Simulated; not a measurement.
# Calculations on CrB₄

**1. Relaxation**

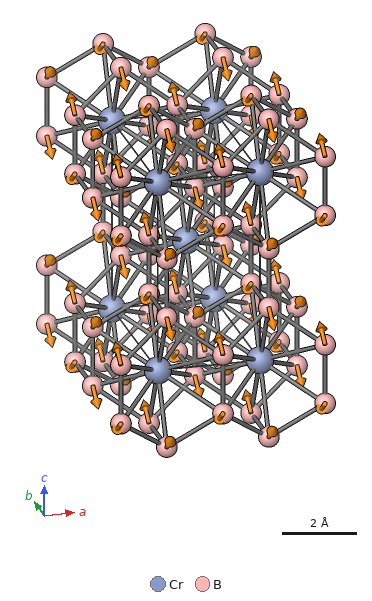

A relaxation of solid CrB4 (set up in Immm). The starting structure is drawn; orange arrows show the displacements (the part carried along by the change of the cell is left out), 50 times their true length.

A ball-and-stick model of the conventional cell (2 times the calculation's cell), seen from a free direction. Lengths and directions refer to the drawn axes.

These are results of DFT PBEsol, scalar-relativistic, plane waves, PAW, not measurements.

Input file:
```yaml
crystal:
  lattice:
    - [-1.43585, 2.3741, 2.7428]
    - [1.43585, -2.3741, 2.7428]
    - [1.43585, 2.3741, -2.7428]
  atoms:
    - { symbol: Cr, position: [0.0, 0.0, 0.0] }
    - { symbol: B, position: [0.8492, 0.6559, 0.1933] }
    - { symbol: B, position: [0.1508, 0.3441, 0.8067] }
    - { symbol: B, position: [0.5374, 0.3441, 0.1933] }
    - { symbol: B, position: [0.4626, 0.6559, 0.8067] }
basis:
  ecutwfc: 420
kpoints:
  mp_grid: { grid: [14, 14, 14] }
hamiltonian:
  xc: pbesol
scf:
  occupations: { method: gaussian, width: 0.1 }
output:
  forces: true
  stress: true
  eigenvalues: true
relax:
  adjacent_minimum: "off"
  f_tol: 0.005
  max_steps: 80
  cell: { stress_tol: 0.05 }
```

Launched with:
```bash
dft run input.yaml --threads 1 --pin off --max-ram 2560MiB --backend cpu --events-out ev --progress --plain --runs-dir out
```

### Which element moves most?

Boron: up to 0.015 Å, against 0.000 Å for chromium.

### What happened in the run?

After 5 accepted moves (7 points after the start) the energy has fallen by 42.2 meV per cell of the calculation. The largest force component goes from 0.39 to 0.00017 eV/Å. Pressure: −7.25 GPa at the start and 0.00 GPa at the end. At 2 points the geometry stayed and the basis and grid were re-selected for the new cell (energy shift of 1.5 meV per cell of the calculation at most each time). The largest moves relative to the cell, 0.015 Å, are those of B2, B3, B4 and B5. B5 goes along [0 −3 2]. Cr stays in place. The drawn cell changes as follows: a 2.872 → 2.829 Å (−1.5 %), b 4.748 → 4.709 Å (−0.8 %), c 5.486 → 5.463 Å (−0.4 %); the volume changes by −2.7 %. Among the contacts that change: B2–B3 1.849 → 1.811 Å, Cr1–B2 2.217 → 2.189 Å, Cr1–B2 (another image) 2.099 → 2.085 Å, B2–B4 1.710 → 1.722 Å. The space group stays Immm (No. 71).

Limits of the set-up: an element that often carries a moment was run without spin polarisation.

**2. Relaxation**

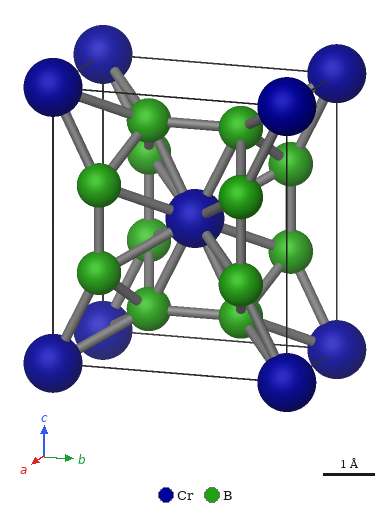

This is the input geometry for a relaxation of a crystal of CrB₄ (set up in Immm). Style: ball-and-stick. Shown: the conventional cell (2 times the calculation's cell), slightly off an axis. Lengths and directions refer to the drawn axes.

Case: volume × 1.10, shape and atoms relaxed.

Level of theory: DFT r2SCAN, scalar-relativistic, plane waves, PAW.

Input
```yaml
crystal:
  lattice:
    - [-1.4785523232, 2.4458373776, 2.7987020426]
    - [1.4785523232, -2.4458373776, 2.7987020426]
    - [1.4785523232, 2.4458373776, -2.7987020426]
  atoms:
    - { symbol: Cr, position: [0.0, 0.0, 0.0] }
    - { symbol: B, position: [0.8551982964, 0.6584957537, 0.1967025427] }
    - { symbol: B, position: [0.1448017036, 0.3415042463, 0.8032974573] }
    - { symbol: B, position: [0.538206789, 0.3415042463, 0.1967025427] }
    - { symbol: B, position: [0.461793211, 0.6584957537, 0.8032974573] }
basis:
  ecutwfc: 500
kpoints:
  mp_grid: { grid: [14, 14, 14] }
hamiltonian:
  xc: r2scan
scf:
  occupations: { method: gaussian, width: 0.1 }
output:
  forces: true
  stress: true
  eigenvalues: true
relax:
  adjacent_minimum: "off"
  f_tol: 0.01
  max_steps: 30
  cell: { stress_tol: 0.1, fix: [volume] }
```

Launched with:
```bash
dft run input.yaml --threads 1 --pin off --max-ram 2560MiB --backend cpu --events-out ev --progress --plain --runs-dir out
```

### What does the optimiser find from here?

After 3 accepted moves (4 points after the start) the energy has fallen by 0.5 meV per atom. Largest force component: 0.031 eV/Å at the start, 0.0064 eV/Å at the end. The pressure goes from −22.61 to −22.03 GPa. At 1 point the geometry stayed and the basis and grid were re-selected for the new cell (energy shift of less than 0.05 meV per atom at most each time). No atom moves by more than 0.005 Å relative to the cell. The drawn cell changes at constant volume: a 2.957 → 2.967 Å (+0.3 %), b 4.892 → 4.899 Å (+0.1 %), c 5.597 → 5.571 Å (−0.5 %). Among the contacts that change: Cr1–B2 2.140 → 2.131 Å, B2–B5 1.924 → 1.931 Å. The space group stays Immm (No. 71). The run took 3.8 min on 1 thread of Arm Neoverse V1 (shared host), peak memory 0.74 GiB.

Limits of the set-up: an element that often carries a moment was run without spin polarisation.

**3. A change**

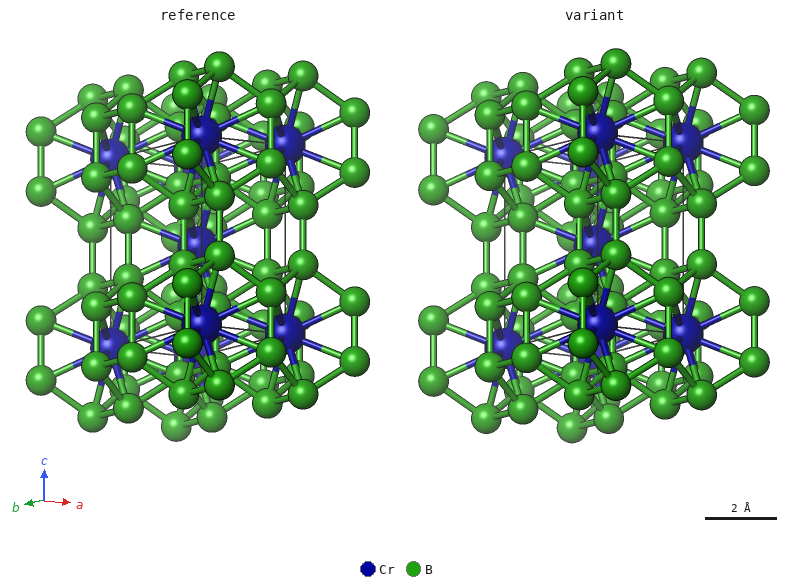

Left: a crystal of CrB$_{4}$ (set up in Immm). Right: the same structure after one change, at the same scale. Style: ball-and-stick. Shown: the conventional cell (2 times the calculation's cell), from a free direction. Lengths and directions refer to the drawn axes.

All numbers below come from DFT r2SCAN, scalar-relativistic, plane waves, PAW. Settings: plane-wave cutoff 500 eV; k-point mesh 14 × 14 × 14; occupations gaussian; smearing width 0.1 eV; no spin polarisation.

### What distinguishes the right structure from the left one?

The volume is changed by +6.0 %. The cell's shape and the atoms are relaxed at that volume.

### How do the computed properties respond?

The energy rises by 21.0 meV per atom. The pressure goes from 0.0 to −14.5 GPa. The volume changes by +6.0 %, with a 2.849 → 2.921 Å (+2.5 %), b 4.732 → 4.832 Å (+2.1 %), c 5.460 → 5.529 Å (+1.2 %). The largest moves relative to the cell, 0.005 Å, are those of B atoms. Cr stays in place. Near-neighbour distances before and after: B–Cr 2.200 → 2.247 Å, B–B 1.855 → 1.901 Å, B–B 1.818 → 1.850 Å, B–B 1.724 → 1.753 Å. The space group stays Immm (No. 71).

Limits of the set-up: an element that often carries a moment was run without spin polarisation.
